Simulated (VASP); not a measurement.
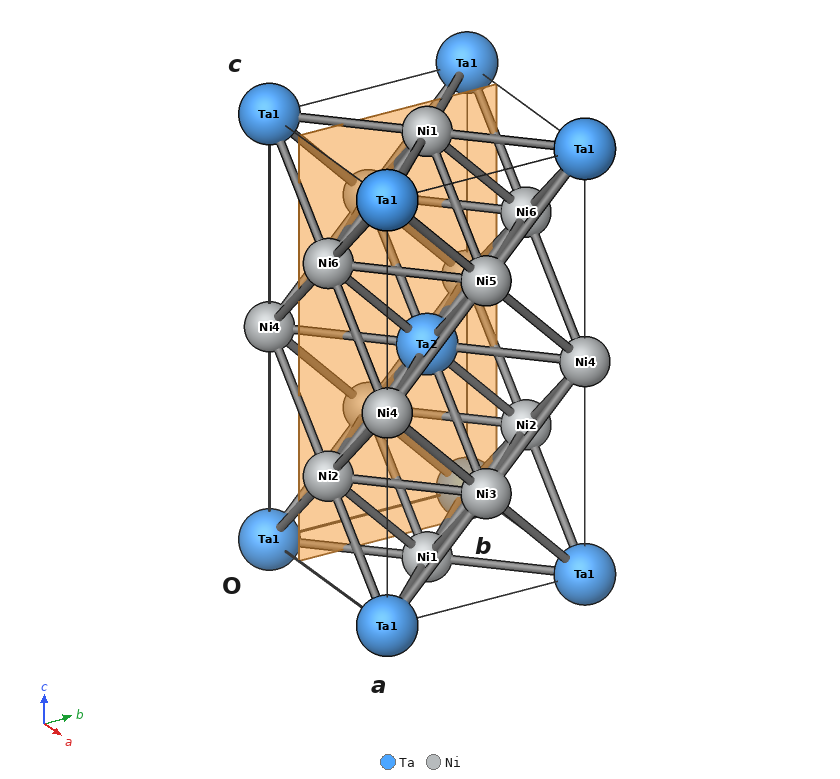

For TaNi3, an entry of the Crystallography Open Database, as set up for an electronic-structure calculation: the shaded plane is a symmetry element of the crystal. Symmetry computed with spglib at a tolerance of 0.002 Å; standard conventional cell.

a = 3.627 Å, b = 3.627 Å, c = 7.455 Å, α = 90.00°, β = 90.00°, γ = 90.00°.

```csv
atom,x,y,z
Ta1,0.0000,0.0000,0.0000
Ni1,0.5000,0.5000,0.0000
Ni2,0.5000,0.0000,0.2500
Ni3,0.0000,0.5000,0.2500
Ta2,0.5000,0.5000,0.5000
Ni4,0.0000,0.0000,0.5000
Ni5,0.0000,0.5000,0.7500
Ni6,0.5000,0.0000,0.7500
```

Is it a mirror or a glide plane, and what is the operation?

Answer. It is a glide plane with glide vector (0, 1/2, 1/2), parallel to (1 0 0), through (1/4, 1/2, 1/2): x, y, z → −x+1/2, y+1/2, z+1/2.

Onto which atom does it carry each atom (up to whole multiples of a, b and c)?

Answer. Ta1 → Ta2, Ni1 → Ni4, Ni2 → Ni5, Ni3 → Ni6, Ta2 → Ta1, Ni4 → Ni1, Ni5 → Ni2, Ni6 → Ni3.

What is the crystal's space group?

Answer. No. 139, I4/mmm.

Run time: the PBE single point behind this (4 atoms in its input) took 11 min on one MPI rank of Intel Xeon Platinum 8375C (Ice Lake). Launch command: `mpirun -np 1 vasp_std > vasp.out`. The host was shared, so the time is rough.
